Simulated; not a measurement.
Consider AlNi.

```
CELL_PARAMETERS angstrom
2.04263 -2.04260 0.00000
2.04263 2.04260 0.00000
0.00000 0.00000 2.90044
ATOMIC_POSITIONS crystal
Al 0.96538 0.00000 0.97242
Ni 0.51591 0.50000 0.51268
```

Space group Pm (the run itself found P1); a cell that goes back to a database of computed crystals (as listed there, or changed since), not necessarily the ambient phase; not relaxed (largest force 1.1 eV/Å); computed pressure about 2 GPa in this cell; computed without spin polarisation; PAW files of the earlier set (soft_1).

The calculation used DFT PBE, scalar-relativistic, plane waves, PAW.

What can the converged valence pseudo-density and electron localisation function tell about the bonding?

Answer. Al–Ni (2.36 Å): the density is about 0.37 e/Å³ at the midpoint; the ELF is about 0.40 at the midpoint.
Al–Ni (2.50 Å): ρ at the midpoint is about 0.3 e/Å³; the ELF is about 0.40 at the midpoint.

Does the calculation give a band gap?

Answer. It is gapless in this calculation (a metal or semimetal).

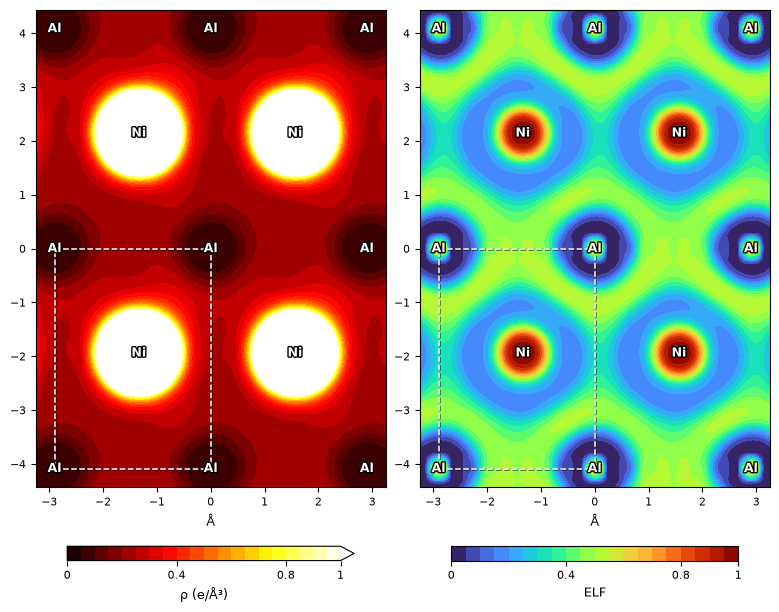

Computed valence pseudo-density and electron localisation function on the (11̄0) plane of the conventional cell, in this order. 

The density is the valence pseudo-density of a PAW calculation; it isn't the true density close to the nuclei.

Cost: the PBE single point behind this (2 atoms in its input) took 35 s (wall time) on 4 threads of Arm Neoverse V1, with a peak memory of 1.3 GiB. Command: `dft run input.yaml --threads 4 --pin off --max-ram 8192MiB --backend cpu --events-out ev --progress --plain --runs-dir out`. The host was shared, and the program was a development build.
